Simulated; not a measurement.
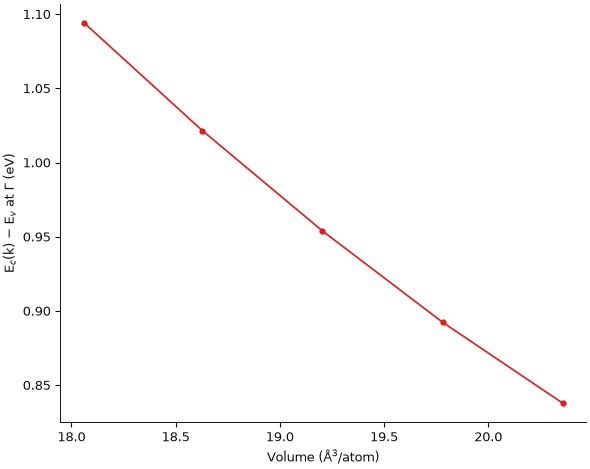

Lowest conduction level at Γ, counted from the valence-band top at Γ.

System: CuCl, space group R3m, 2 atoms in the primitive cell. The cell is scaled at fixed shape and fractional positions. At 19.20 Å³/atom, a = 3.811 Å, c = 9.163 Å (hexagonal axes). Level of theory: r2SCAN, built-in PAW set, no spin polarisation, no spin-orbit coupling, 10×10×10 k mesh, 500 eV cutoff.

### How does this level move from 18.06 Å³/atom to 20.36 Å³/atom?

Γ falls by 0.25 eV.

### What is the deformation potential dE/d ln V?

A straight line against ln V has a slope of −2.1 eV at Γ.

The values:
| volume | Γ (eV) | pressure (GPa) |
| --- | --- | --- |
| 18.06 Å³/atom | 1.09 | 4.1 |
| 18.63 Å³/atom | 1.02 | 1.9 |
| 19.20 Å³/atom | 0.95 | 0.0 |
| 19.78 Å³/atom | 0.89 | −1.5 |
| 20.36 Å³/atom | 0.84 | −2.8 |

The PAW data sets were made with another functional. LDA, GGA and most meta-GGA functionals understate gaps. The usual form of CuCl is zincblende.

Run times: 5 timed runs behind this (inputs of 2 atoms) needed 16 to 47 s of wall time each (median 17 s), on one thread (processor not recorded). Launch command: `dft run input.yaml --threads 1 --pin off --max-ram 2048MiB --backend cpu --events-out ev --progress --plain --runs-dir out`. The program was a development build.
